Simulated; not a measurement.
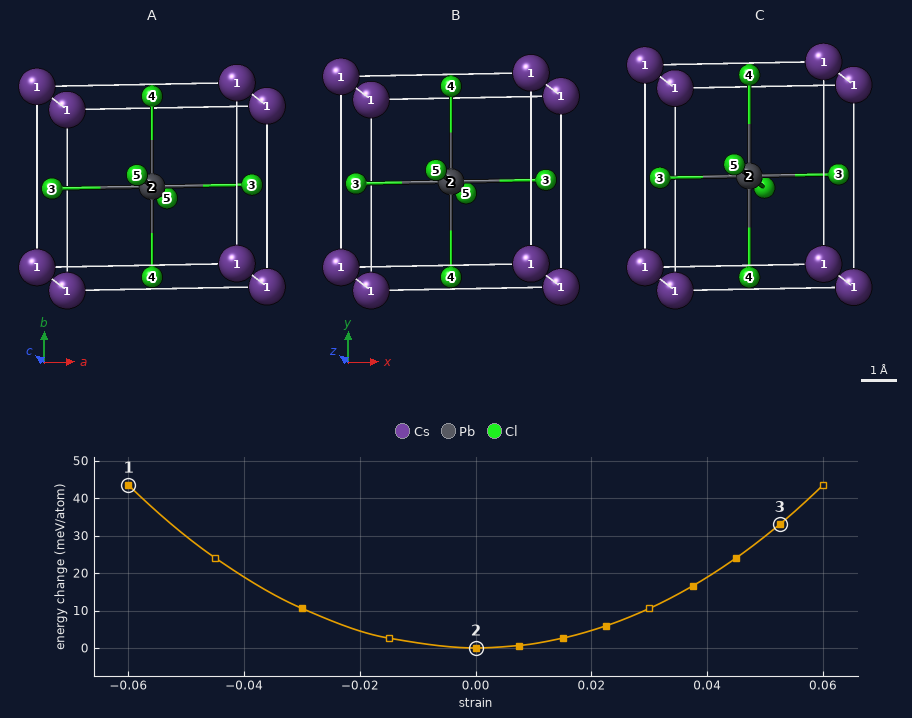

Solid CsPbCl3 (Pm-3m): the cell is strained along x and oppositely along y, with the atoms kept at their fractional coordinates. x, y and z are the Cartesian axes of the input. The frames are shuffled; the numbered points of the plot belong to them. Hollow markers are points alike by symmetry, not computed again. Style: ball-and-stick. Shown: the cell of the calculation, along the c axis, with a slight tilt.

Computed with DFT PBEsol, scalar-relativistic, plane waves, PAW. Set-up: plane-wave cutoff 420 eV; k-point mesh 6 × 6 × 6; occupations gaussian; smearing width 0.05 eV; no spin polarisation. Energies (free energies at the smearing named) are counted from the cell as listed in its source, which wasn't relaxed.

> Match the frames to the points.

Point 1 is frame C (the strain −0.06, 43.5 meV/atom); 2 is frame B (the strain 0.00, 0.0 meV/atom); 3 is frame A (the strain 0.0525, 33.0 meV/atom). The lowest computed point lies at the strain 0.00 (0.0 meV/atom). At the ends of the scan the energy is 43.5 meV/atom (−0.06) and 43.5 meV/atom (0.06). The curvature at zero strain, (1/V) d²E/dε², is about 110 GPa; it is C₁₁ + C₂₂ − 2C₁₂ with clamped ions. The distortion takes the space group from Pm-3m to Pmmm. At the strain −0.06 the cell of the drawing goes a 5.605 → 5.269 Å, b 5.605 → 5.941 Å.

Timing: 9 of the runs behind this (PBEsol single point; inputs of 5 atoms) needed 7.2 to 23 s of wall time each (median 17 s), on one thread of Arm Neoverse V1. Launch command: `dft run input.yaml --threads 1 --pin off --max-ram 2560MiB --backend cpu --events-out ev --progress --plain --runs-dir out`. The hosts were shared with other jobs. The program was a development build.
